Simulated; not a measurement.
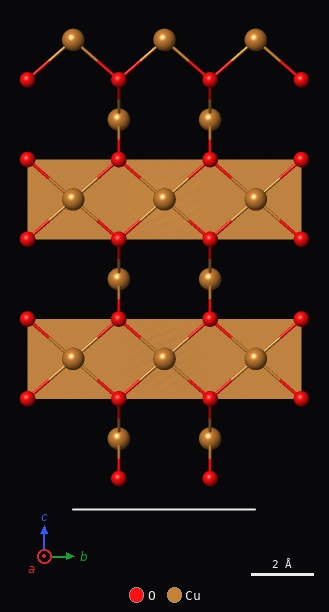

Reference structure: a (0 0 1) slab of CuO as cut from the relaxed bulk. Style: polyhedral. Shown: the 3 × 2 repeat of the cell, outlined in the plane, without the vacuum, along the a axis.

Level of theory: DFT PBE, scalar-relativistic, plane waves, PAW. Set-up: plane-wave cutoff 420 eV; occupations gaussian; smearing width 0.1 eV; no spin polarisation. The k-mesh is chosen for each cell (12×12×7, 12×12×1).

Now this is done to it. The atoms of the slab are relaxed at the bulk's in-plane cell.

Question: What does the calculation give for the changed structure?

Answer: The surface energy (mean of the two faces) falls from 2.52 to 2.28 J/m². The top spacing, between the Cu and O planes, goes from 1.29 to 1.18 Å (−8.4 %), the bottom one (O to Cu) from 1.29 to 1.11 Å (−13.9 %). The cell doesn't change. The largest move relative to the structure's centre is that of an O atom, 0.18 Å along the normal (+c). By element the largest moves are O 0.18 Å, Cu 0.11 Å. Near-neighbour distances before and after: Cu–O 1.958 → 1.844 to 1.962 Å.

The changed structure in the same view:

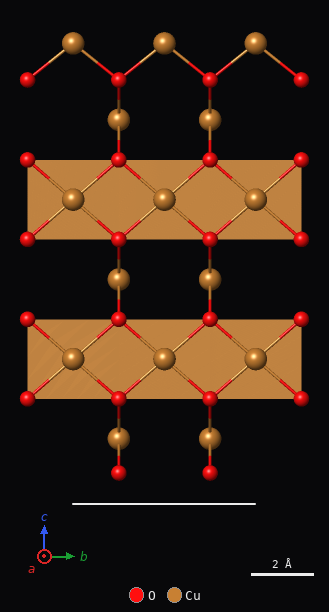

Wall times, where recorded: PBE single point (2 runs, 4 to 12 atoms), 8.6 s to 2.3 min each; PBE relaxation (12 atoms), 12 min. They ran on 2 threads of Arm Neoverse V1 or Arm Neoverse V2. The times give a sense of scale, and aren't a controlled comparison. The hosts were shared, and the program was a development build.
